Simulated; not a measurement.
A series of calculations on Zr₂Cu

Part 1: Relaxation

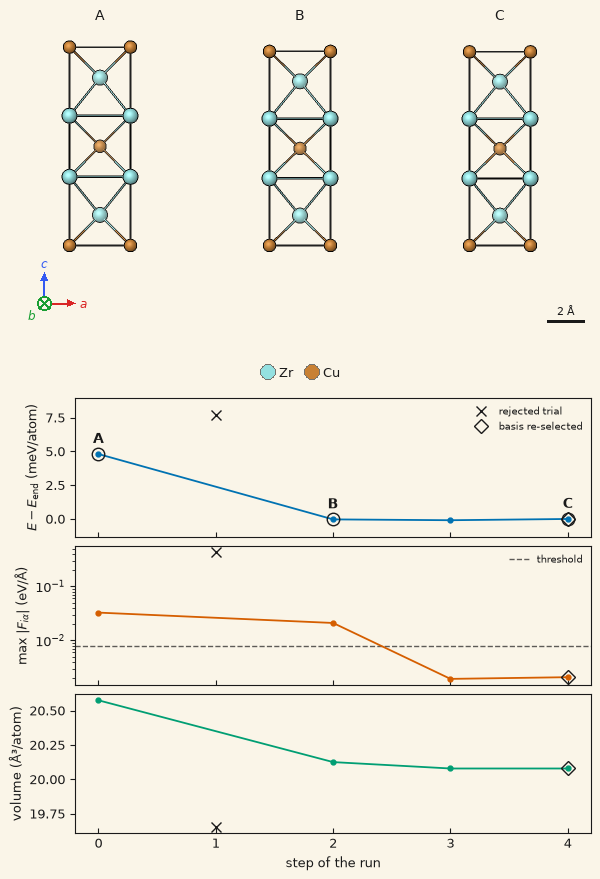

Frames of a relaxation of crystalline Zr$_{2}$Cu (set up in I4/mmm), marked on the history of the run. The picture is a ball-and-stick view of the cell of the calculation, seen along the b axis.

Case: biaxial strain in the a-b plane of +4.0 %; c and atoms relaxed.

Level of theory: DFT PBE, scalar-relativistic, plane waves, PAW.

The input:
```yaml
crystal:
  lattice:
    - [3.3601151779, 0.0, 0.0]
    - [0.0, 3.3601151779, 0.0]
    - [0.0, 0.0, 10.9342206075]
  atoms:
    - { symbol: Zr, position: [0.0, 0.0, 0.3459709653] }
    - { symbol: Zr, position: [0.5, 0.5, 0.1540290347] }
    - { symbol: Zr, position: [0.5, 0.5, 0.8459709653] }
    - { symbol: Zr, position: [0.0, 0.0, 0.6540290347] }
    - { symbol: Cu, position: [0.0, 0.0, 0.0] }
    - { symbol: Cu, position: [0.5, 0.5, 0.5] }
basis:
  ecutwfc: 420
kpoints:
  mp_grid: { grid: [12, 12, 4] }
hamiltonian:
  xc: pbe
scf:
  occupations: { method: gaussian, width: 0.1 }
output:
  forces: true
  stress: true
  eigenvalues: true
relax:
  adjacent_minimum: "off"
  f_tol: 0.008
  max_steps: 40
  cell: { stress_tol: 0.015, fix: [a, b, gamma] }
```

Launched with:
```bash
dft run input.yaml --threads 1 --pin off --max-ram 1331MiB --backend cpu --events-out ev --progress --plain --runs-dir out
```

**What happens along the run?**

The energy falls by 4.8 meV per atom in 2 accepted moves (4 points after the start). Largest force component: 0.033 eV/Å at the start, 0.0021 eV/Å at the end. Pressure: −5.41 GPa at the start and −3.21 GPa at the end. The line search rejected the trial step at point 1 of the run, counted from 0. The SCF was repeated once at an unchanged geometry on a basis and grid sized afresh for the cell, which shifted the energy by 0.1 meV per atom at most. The atoms keep their places relative to the cell (all moves are under 0.005 Å). The volume changes by −2.4 %, with a = b unchanged at 3.360 Å, c 10.934 → 10.671 Å (−2.4 %). Near-neighbour distances that change, for instance: Zr1–Zr4 3.368 → 3.287 Å, Zr1–Zr2 3.170 → 3.137 Å, Zr1–Cu6 2.912 → 2.889 Å. The space group stays I4/mmm (No. 139). The run took about 50 core-seconds on a shared host. Energy changes below include the shifts from bases selected anew. From step 0 to 2: volume −2.2 %, energy −4.8 meV per atom. From step 2 to 4: volume −0.2 %, energy +0.0 meV per atom.

| step | E − E(0), meV/atom | largest force component, eV/Å | pressure, GPa | volume, Å³/atom | note |
| --- | --- | --- | --- | --- | --- |
| 0 | 0.00 | 0.0328 | -5.41 | 20.575 |  |
| 1 | 2.92 | 0.4301 | -0.89 | 19.654 | rejected |
| 2 | -4.84 | 0.0211 | -3.44 | 20.126 |  |
| 3 | -4.90 | 0.0019 | -3.21 | 20.079 |  |
| 4 | -4.81 | 0.0021 | -3.21 | 20.079 | same geometry, new basis |

Part 2: Relaxation

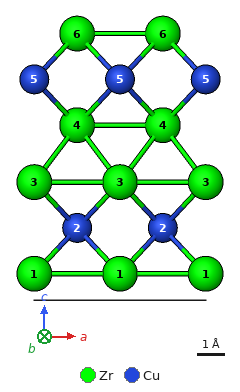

A slab of composition Zr2Cu (cut from the I4/mmm phase), before the constrained relaxation. Style: ball-and-stick. Shown: the 2 × 2 repeat of the cell, outlined in the plane, without the vacuum, along the b axis.

Case: clean slab, lower half held. The slab is the (0 0 1) face of Zr2Cu. 3 atoms are held fixed.

Level of theory: DFT PBE, scalar-relativistic, plane waves, PAW.

Input file:
```yaml
crystal:
  lattice:
    - [3.2308799829, 0.0, 0.0]
    - [0.0, 3.2308799829, 0.0]
    - [0.0, 0.0, 26.0560716483]
  atoms:
    - { symbol: Zr, position: [0.0, 0.0, 0.3262195512] }
    - { symbol: Cu, position: [0.5, 0.5, 0.3925097553] }
    - { symbol: Zr, position: [0.0, 0.0, 0.4587999594] }
    - { symbol: Zr, position: [0.5, 0.5, 0.5412000406] }
    - { symbol: Cu, position: [0.0, 0.0, 0.6074902447] }
    - { symbol: Zr, position: [0.5, 0.5, 0.6737804488] }
basis:
  ecutwfc: 420
kpoints:
  mp_grid: { grid: [9, 9, 1] }
hamiltonian:
  xc: pbe
scf:
  occupations: { method: gaussian, width: 0.1 }
output:
  forces: true
  eigenvalues: true
relax:
  adjacent_minimum: "off"
  f_tol: 0.03
  max_steps: 70
  constraints: [{ sites: [0, 1, 2] }]
efield:
  axis: 3
  dipole_correction: true
```

**What does the optimiser find from here?**

Zr6 moves most: 0.11 Å along the normal (−c). By element the largest moves are Zr 0.11 Å, Cu 0.02 Å. The cell stays as it was. Near-neighbour distances that change, for instance: Zr4–Zr6 3.455 → 3.367 Å, Cu5–Zr6 2.864 → 2.808 Å, Zr3–Zr4 3.135 → 3.118 Å, Zr4–Cu5 2.864 → 2.869 Å. Over 3 geometry steps the energy falls by 16.9 meV per cell of the calculation. Largest force component left free by the constraints: 0.3 eV/Å at the start, 0.021 eV/Å at the end. The run took of the order of 40 core-seconds on a shared host.

After the run, drawn alike:

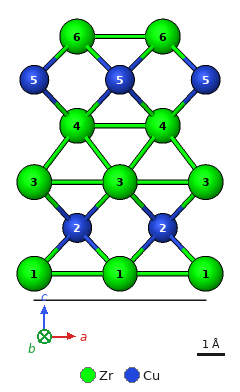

Part 3: Series

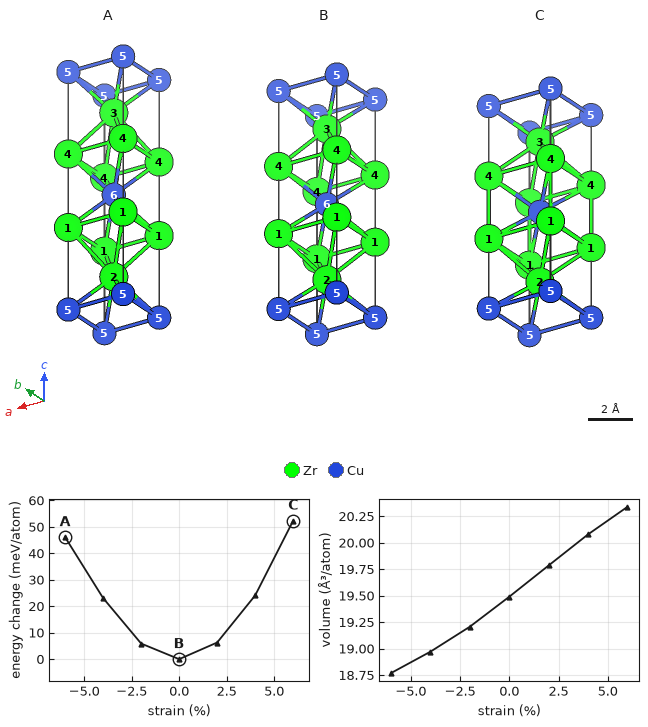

Members of a series of calculations on a crystal of Zr2Cu (set up in I4/mmm), marked on the first curve. The picture is a ball-and-stick view of the cell of the calculation, seen from a free direction.

All numbers below come from an electronic-structure code, DFT PBE, scalar-relativistic, plane waves, PAW. Settings: plane-wave cutoff 420 eV; k-point mesh 12 × 12 × 4; occupations gaussian; smearing width 0.1 eV; no spin polarisation.

Q: Describe the series.

A: Biaxial strain in the a–b plane, c and atoms relaxed. A (strain −6.0 %): energy change 46.1 meV/atom, volume 18.77 Å³ per atom. B (strain 0.0 %): energy change 0.0 meV/atom, volume 19.49 Å³ per atom. C (strain 6.0 %): energy change 52.4 meV/atom, volume 20.34 Å³ per atom. The rest compares A with C. The drawn cell changes as follows: a = b 3.037 → 3.425 Å (+12.8 %), c 12.210 → 10.405 Å (−14.8 %); the volume changes by +8.4 %. Some distances before and after: Zr–Zr 3.780 → 3.210 Å, Zr–Zr 3.037 → 3.425 Å, Cu–Cu 3.037 → 3.425 Å.
